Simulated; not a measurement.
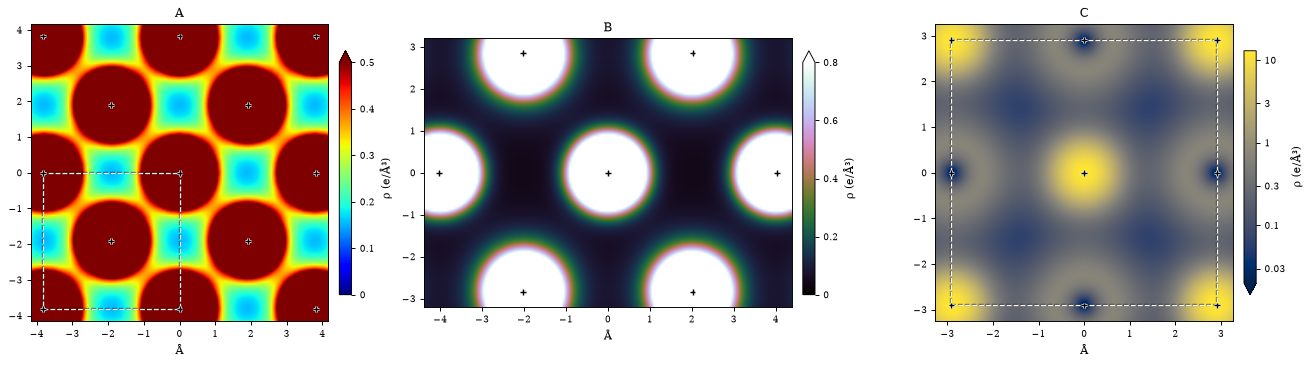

The valence pseudo-density of 3 systems, each on a plane through atoms (crosses mark nuclei in the plane).

The calculation used DFT, LDA, PAW with the program's default frozen-core files, scalar-relativistic.

System 1: InP, the (010) plane of the conventional cell. Space group Fm-3m; computed pressure about −11 GPa in this cell.

```
CELL_PARAMETERS angstrom
5.82199 0.00000 0.00000
0.00000 5.82199 0.00000
0.00000 0.00000 5.82199
ATOMIC_POSITIONS crystal
In 0.00000 0.00000 0.00000
In 0.50000 0.50000 0.00000
In 0.50000 0.00000 0.50000
In 0.00000 0.50000 0.50000
P 0.50000 0.00000 0.00000
P 0.00000 0.50000 0.00000
P 0.00000 0.00000 0.50000
P 0.50000 0.50000 0.50000
```

System 2: Rh, the (100) plane of the conventional cell. Space group Fm-3m; computed pressure about −14 GPa in this cell; computed without spin polarisation.

```yaml
crystal:
  lattice:
    - [3.81573, 0.00000, 0.00000]
    - [0.00000, 3.81573, 0.00000]
    - [0.00000, 0.00000, 3.81573]
  atoms:
    - { symbol: Rh, position: [0.00000, 0.00000, 0.00000] }
    - { symbol: Rh, position: [0.50000, 0.50000, 0.00000] }
    - { symbol: Rh, position: [0.50000, 0.00000, 0.50000] }
    - { symbol: Rh, position: [0.00000, 0.50000, 0.50000] }
```

System 3: SrTl, the (101̄) plane of the conventional cell. Space group Pm-3m; computed without spin polarisation.

```xyz
2
Lattice="4.0320 0.0000 0.0000 0.0000 4.0320 0.0000 0.0000 0.0000 4.0320" Properties=species:S:1:pos:R:3 pbc="T T T"
Sr    0.0000    0.0000    0.0000
Tl    2.0160    2.0160    2.0160
```

### Which map belongs to which system?

Panel A is system 2, Rh: the plane holds Rh. Rh–Rh (2.70 Å): the density is about 0.36 e/Å³ at the midpoint. Panel B is system 3, SrTl: the plane holds Sr and Tl. Sr–Tl (3.49 Å): the density is about 0.1 e/Å³ at the midpoint. Panel C is system 1, InP: the plane holds In and P. In–P (2.91 Å): ρ is about 0.23 e/Å³ halfway.

Cost: 3 timed runs behind this took 2.4 to 13 s of wall time each, on one thread of Intel Xeon Platinum 8375C (Ice Lake) or Intel Xeon Platinum 8488C (Sapphire Rapids). Launch command: `dft run input.yaml --threads 1 --pin off --max-ram 3072MiB --backend cpu --events-out ev --progress --plain --runs-dir out`. The hosts were shared, so the times are rough. The program was a development build.
